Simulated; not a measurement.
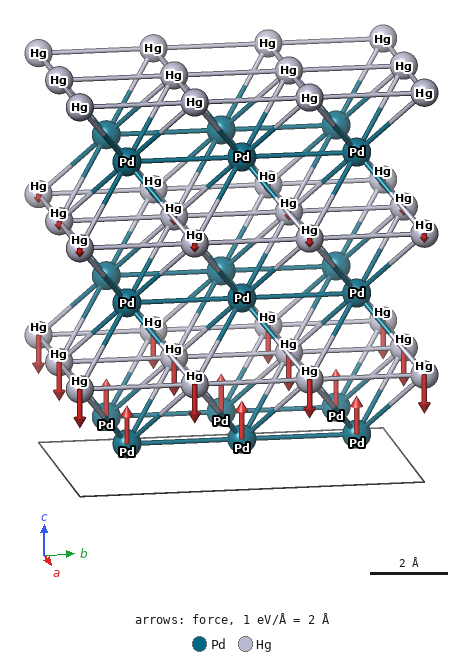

Starting geometry of a slab of composition HgPd (cut from the P4/mmm phase) with the computed forces as red arrows. A ball-and-stick model of the 2 × 3 repeat of the cell, outlined in the plane, without the vacuum, seen slightly off an axis.

The slab is the (0 0 1) face of HgPd.

The calculation used DFT PBE, scalar-relativistic, plane waves, PAW. Settings: plane-wave cutoff 420 eV; k-point mesh 11 × 11 × 1; occupations gaussian; smearing width 0.1 eV; no spin polarisation; dipole correction; atoms relaxed in a fixed cell; force threshold 0.02 eV/Å; at most 60 steps.

Question: Is this structure relaxed? If not, where do the atoms go?

Answer: It isn't relaxed: the largest force vector, on a Hg atom, is 0.53 eV/Å. The final displacements follow the starting forces only in part (cosine between the two patterns 0.80). Over 3 geometry steps the energy falls by 42.1 meV per cell of the calculation. Largest force component: 0.53 eV/Å at the start, 0.00075 eV/Å at the end. A Pd atom moves most relative to the layer's centre: 0.11 Å along the normal (+c). By element the largest moves are Pd 0.11 Å, Hg 0.04 Å. The lattice vectors keep their values. Among the contacts that change: Hg–Pd 2.891 → 2.799 Å, Hg–Pd 2.891 → 2.909 Å, Hg–Pd 2.891 → 2.879 Å. Cost: 97 s on 2 threads of Arm Neoverse V1 (shared host), peak memory 0.65 GiB.
